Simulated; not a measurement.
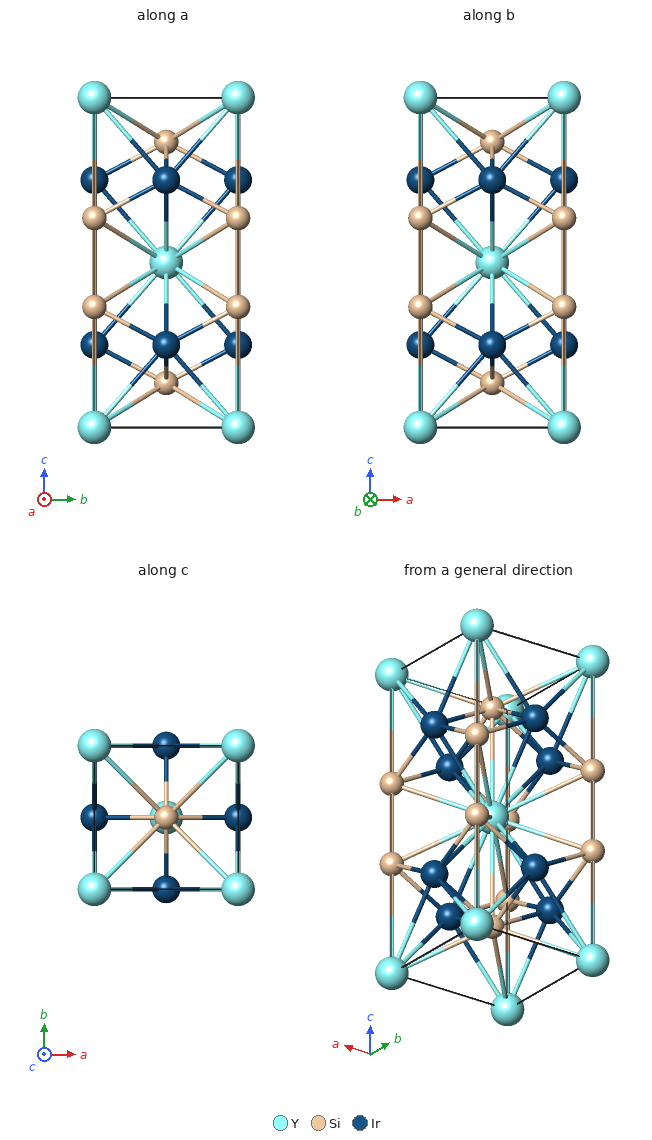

The figure gives a ball-and-stick picture of the atoms, viewed along the a axis, along the b axis, along the c axis and from a general direction. Atoms at the boundary of the conventional unit cell (the box) are drawn once for each face, edge or corner they touch.

Cell constants: a = 3.97 Å, b = 3.97 Å, c = 9.12 Å, α = 90.00°, β = 90.00°, γ = 90.00°.

**What composition does the cell have?**

YSi2Ir2. The cell holds 2 Y, 4 Si, 4 Ir, counting shared atoms by their share.

**What kind of lattice is this?**

Body-centred tetragonal.

**What is the Hermann-Mauguin symbol of the space group?**

I4/mmm (No. 139), with Y on 2a, Si on 4e and Ir on 4d.

**Identify the structure type.**

ThCr₂Si₂ type.

**Give the coordination environment of Y.**

Each Y has ten Si and eight Ir (about 3.1 to 3.3 Å to Si, 3.0 Å to Ir). Some metal-metal contacts may not be counted.

**Describe the bonded network.**

The bonds build a three-dimensional framework.

Provenance: a structure as deposited in the Crystallography Open Database. The cell was then strained or its atoms displaced on purpose. It was the input of a calculation with the program.

At this level of theory the cell isn't at rest (compressed, at 45 GPa and forces up to 5.3 eV/Å), so its distances can differ from those at equilibrium, the more so the softer the solid.

Timing: the PBE single point behind this (5 atoms in its input) needed 13 s of wall time on one thread (processor not recorded). The program was a development build.
